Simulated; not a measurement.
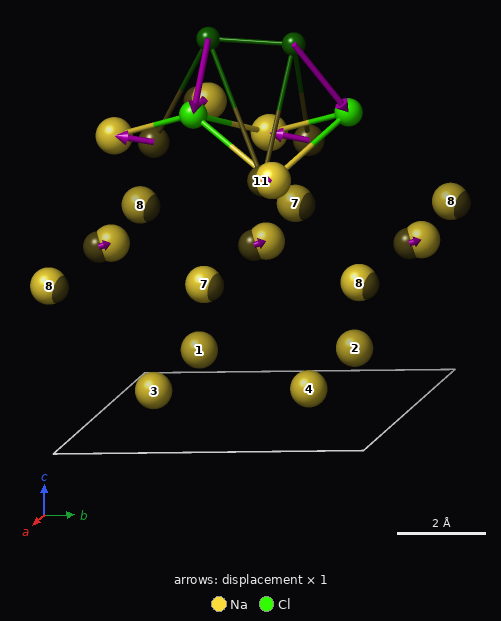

This is a constrained relaxation of a slab of composition Na6Cl (cut from the Im-3m phase). The starting structure is drawn faded, the final one solid; purple arrows show the displacements, at their true length.

The picture is a ball-and-stick view of the cell of the calculation, outlined in the plane, without the vacuum, seen slightly off an axis.

Case: 1 Cl2 a cell, flat, over a bridge Na-Na site. The slab is the (1 1 0) face of Na with Cl2 on it. 4 atoms are held fixed.

These are results of an electronic-structure code, DFT PBE+D3(BJ), scalar-relativistic, plane waves, PAW, not measurements.

Input
```yaml
crystal:
  lattice:
    - [7.0632143068, 0.0, 0.0]
    - [-2.3544047689, 6.6592623111, 0.0]
    - [0.0, 0.0, 23.7670903319]
  atoms:
    - { symbol: Na, position: [0.25, 0.25, 0.3365998903] }
    - { symbol: Na, position: [0.25, 0.75, 0.3365998903] }
    - { symbol: Na, position: [0.75, 0.25, 0.3365998903] }
    - { symbol: Na, position: [0.75, 0.75, 0.3365998903] }
    - { symbol: Na, position: [0.5, 0.5, 0.4601757181] }
    - { symbol: Na, position: [0.5, 0.0, 0.4601757181] }
    - { symbol: Na, position: [0.0, 0.5, 0.4601757181] }
    - { symbol: Na, position: [0.0, 0.0, 0.4601757181] }
    - { symbol: Na, position: [0.75, 0.75, 0.5837340178] }
    - { symbol: Na, position: [0.75, 0.25, 0.5837340178] }
    - { symbol: Na, position: [0.25, 0.75, 0.5837340178] }
    - { symbol: Na, position: [0.25, 0.25, 0.5837340178] }
    - { symbol: Cl, position: [1.0, 0.5, 0.705751478] }
    - { symbol: Cl, position: [1.0815119583, 0.7994232976, 0.705751478] }
basis:
  ecutwfc: 420
kpoints:
  mp_grid: { grid: [3, 3, 1] }
hamiltonian:
  xc: pbe
  dispersion: d3bj
scf:
  occupations: { method: gaussian, width: 0.1 }
output:
  forces: true
  eigenvalues: true
  write_density: true
  write_potential: true
  elf: true
  volumetric_format: npy
relax:
  adjacent_minimum: "off"
  f_tol: 0.04
  max_steps: 100
  constraints: [{ sites: [0, 1, 2, 3] }]
efield:
  axis: 3
  dipole_correction: true
  ramp_width: 0.04
```

Launched with:
```bash
dft run input.yaml --threads 4 --pin off --max-ram 10240MiB --backend cpu --events-out ev --progress --plain --runs-dir out
```

**Atoms of which element are displaced furthest, and by how much?**

Chlorine: up to 2.19 Å, against 0.93 Å for sodium.

**What happened in the run?**

Cl14 moves most: 2.19 Å at 37° to the normal (−c side). By element the largest moves are Cl 2.19 Å, Na 0.93 Å. The cell doesn't change. Among the contacts that change: Na10–Cl14 5.384 → 2.680 Å, Na12–Cl14 4.175 → 2.629 Å, Cl13–Cl14 1.998 → 3.535 Å, Na9–Cl13 4.090 → 2.666 Å. New near contacts form: Na10–Cl14 (5.38 → 2.68 Å), Na12–Cl13 (4.09 → 2.68 Å), Na12–Cl14 (4.17 → 2.63 Å), Na9–Cl13 (4.09 → 2.67 Å). Near contacts open: Cl13–Cl14 (2.00 → 3.54 Å). After 18 accepted moves (20 points after the start) the energy has fallen by 5.802 eV per cell of the calculation. Largest force component: 3.9 eV/Å at the start, 0.014 eV/Å at the end. The line search rejected the trial step at point 19 of the run, counted from 0. 1 step only repeated the SCF at the same geometry. The forces were under the threshold at step 16 (counted from 0), but the run went on from there. The run may lie on a higher electronic state than the lowest, so the end point isn't shown to be the ground-state structure. The run took 4.5 min on 4 threads of Arm Neoverse V1, on a shared host, peak memory 1.9 GiB.

Limits of the set-up: the periodic images lie only 7.1 Å apart, so the values are limited by the cell's size.
